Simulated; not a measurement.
The structure in question:

```
CELL_PARAMETERS angstrom
7.75644 0.00000 0.00000
0.00000 7.75644 0.00000
0.00000 0.00000 7.75644
ATOMIC_POSITIONS crystal
Ta 0.00000 0.00000 0.00000
V 0.50000 0.50000 0.50000
Tl 0.00000 0.00000 0.50000
Tl 0.50000 0.50000 0.00000
Tl 0.50000 0.00000 0.50000
Tl 0.00000 0.50000 0.00000
Tl 0.00000 0.50000 0.50000
Tl 0.50000 0.00000 0.00000
S 0.33839 0.33839 0.66160
S 0.82977 0.82977 0.17023
S 0.33839 0.66160 0.33839
S 0.82977 0.17023 0.82977
S 0.17023 0.82977 0.82977
S 0.66160 0.33839 0.33839
S 0.66160 0.66160 0.66160
S 0.17023 0.17023 0.17023
```

> What would you see if this were drawn?

The formula is TaTl6VS8. Its lattice is primitive cubic, its space group P-43m (No. 215). One cell contains 1 Ta, 6 Tl, 1 V, 8 S, 16 atoms in all. About every Ta there are four S in a tetrahedral arrangement at 2.29 Å. The V atoms are each bonded to four S in a tetrahedral arrangement at 2.17 Å. Tl bonds to four S at 3.17 Å. S takes two kinds of site: 4e with three Tl and one V (3.17 Å to Tl, 2.17 Å to V); 4e with three Tl and one Ta (3.17 Å to Tl, 2.29 Å to Ta). The bonds build a three-dimensional framework.

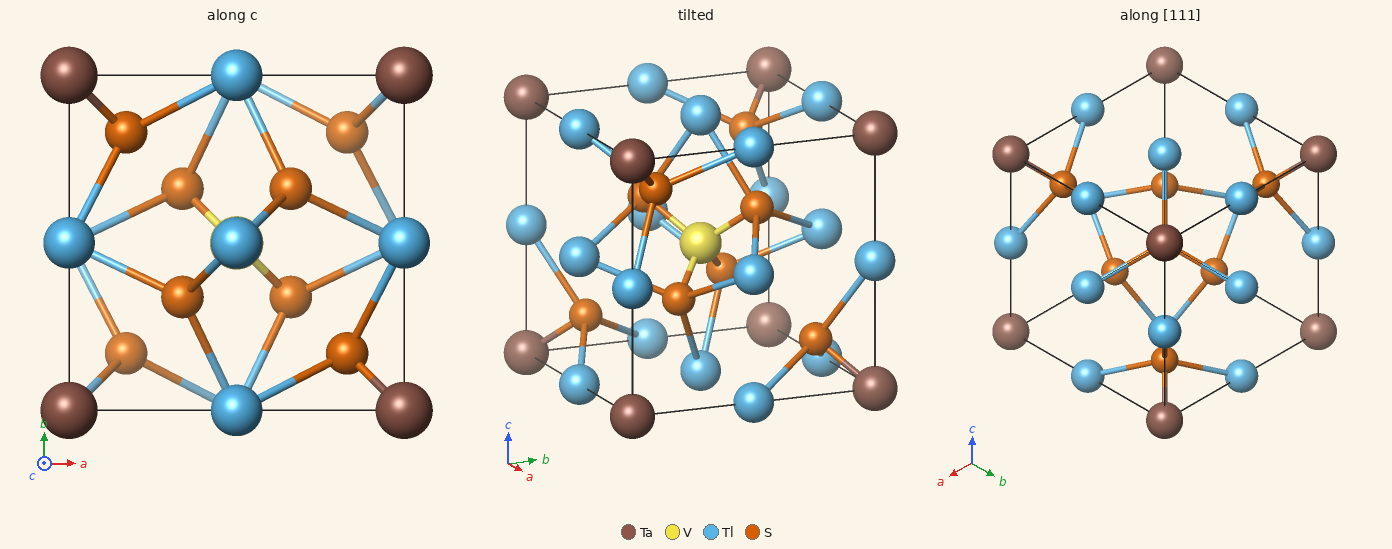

A ball-and-stick rendering, viewed along the c axis, slightly off an axis and along [111]. The conventional unit cell is drawn as a box.

Origin of the cell: a structure listed in the Materials Project. Earlier steps of the study may have refined or changed the cell and positions. It was the input of a calculation with the program.

The run behind this (16 atoms in its input) took 35 s of wall time on one thread of Intel Xeon Platinum 8488C (Sapphire Rapids). The command was `dft run input.yaml --threads 1 --pin off --max-ram 2560MiB --backend cpu --events-out ev --progress --plain --runs-dir out`. The host was shared, and the program was a development build.
